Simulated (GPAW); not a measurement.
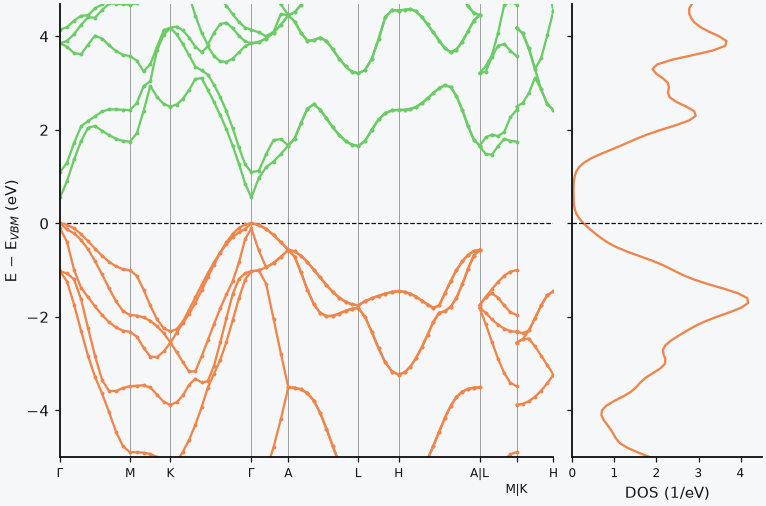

Band structure and density of states. Energies are counted from the top of the valence band. The DOS curve is built from the levels of the k mesh with Gaussians 0.55 eV wide, which also blur the band edges; ripples of that width can come from the mesh.

System: wurtzite InP, space group P6_3mc, 4 atoms in the cell.

```cif
data_structure
_symmetry_space_group_name_H-M 'P6_3mc'
_symmetry_Int_Tables_number 186
_cell_length_a 4.1681
_cell_length_b 4.1681
_cell_length_c 6.8400
_cell_angle_alpha 90.000
_cell_angle_beta 90.000
_cell_angle_gamma 120.000
_cell_volume 102.91
loop_
_atom_site_label
_atom_site_type_symbol
_atom_site_symmetry_multiplicity
_atom_site_Wyckoff_symbol
_atom_site_fract_x
_atom_site_fract_y
_atom_site_fract_z
_atom_site_occupancy
In1 In 2 b 0.33333 0.66667 0.00020 1
P1 P 2 b 0.33333 0.66667 0.37480 1
```

Computed with GPAW 26.7.0: PBEsol, PAW data sets generated in the run's folder for this functional, no spin polarisation, no spin-orbit coupling, 7×7×4 k mesh, 600 eV cutoff, Fermi-Dirac smearing of 0.05 eV.

Read off the fundamental gap and say whether it is direct.

The bands leave a gap. The gap along this path is 0.56 eV and direct: both edges lie at Γ.

Where is the tallest peak of the filled states in the window?

Within the window shown, the tallest peak of the filled states lies 1.7 eV under the valence-band top, at about 4.2 states per eV and cell.

How many bands meet at the valence-band top?

Two bands meet at the valence-band top at Γ: it is doubly degenerate (spin aside). The next level lies only 0.11 eV lower.

Spin-orbit coupling is left out, which matters for In. LDA, GGA and most meta-GGA functionals understate gaps. The usual form of InP is zincblende.

Run time: the PBEsol band structure behind this (4 atoms in its input) took 3.4 min of wall time on one thread of Arm Neoverse V1. The host was shared with other jobs, which can slow a run.
